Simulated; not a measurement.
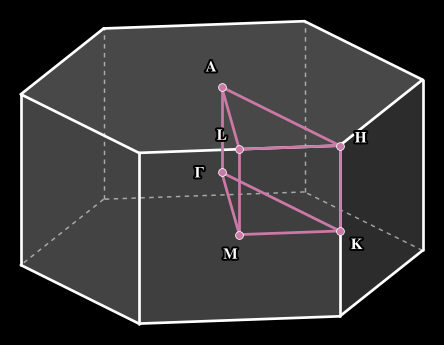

The figure shows the first Brillouin zone with its special points and a band path. Crystal: Be3N2, the input geometry of an electronic-structure calculation (not necessarily at equilibrium). The drawing is computed from the coordinates (standard cell, symmetry found to 0.002 Å).

Labels and path follow the convention of Hinuma et al. (2017), as computed by seekpath.

Name the Bravais lattice of the crystal.

Answer. A primitive hexagonal lattice (hP; extended symbol hP2). The zone is a hexagonal prism in its combinatorial type: 8 faces (6 with 4 edges, 2 with 6 edges), 18 edges, 12 vertices.

Write the standard path through the labelled points.

Answer. Γ–M–K–Γ–A–L–H–A | L–M | H–K

Cost: the LDA single point behind this (5 atoms in its input) took 2.3 s on one thread (processor not recorded). The program was a development build.
